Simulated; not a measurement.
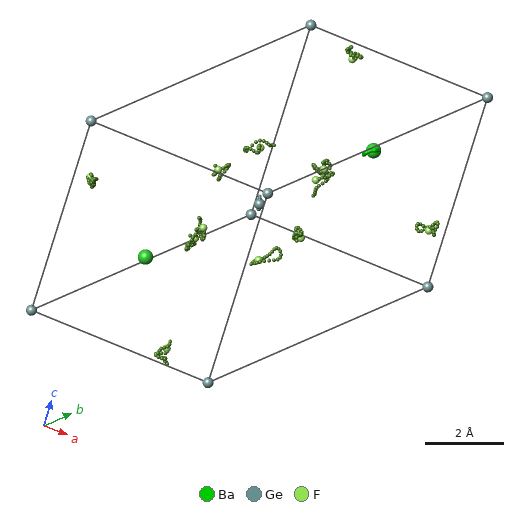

A Born-Oppenheimer molecular dynamics run of a 16-atom cell of BaGeF6 (set up in R-3m), 204 fs long. Dots mark each atom's position at evenly spaced times, in the colour of its element; spheres stand at the starting positions. Seen from a free direction in the simulation cell.

The calculation used DFT PBE, scalar-relativistic, plane waves, PAW. Run with plane-wave cutoff 420 eV; k-point mesh 2 × 2 × 2; Fermi-Dirac smearing 0.155 eV; volume 1.06 times that of the reference cell; constant energy (NVE); velocities drawn for 1800 K; time step 4 fs.

How do the atoms move?

Answer. Root-mean-square distances from the starting positions over the second half, with the common drift of all atoms taken out: F 0.27 Å, Ba 0.19 Å, Ge 0.09 Å. That is small against the typical shortest distance between atoms in the first frame, about 1.8 Å: the atoms vibrate about their sites and the arrangement holds. The total energy stays between 0 and 3.9 meV per atom of its start. A straight-line fit has a slope that amounts to +0.12 meV per atom over 204 fs (under 0.1 % of the mean kinetic energy), and the ripple about it is 2.7 % of the kinetic energy's fluctuation. With a drift under 2 % and a ripple under 7 %, the integration is accurate. The time step of 4 fs is long for the fastest vibrations here (lightest element fluorine).

The run took about 13 core-minutes on a shared host.
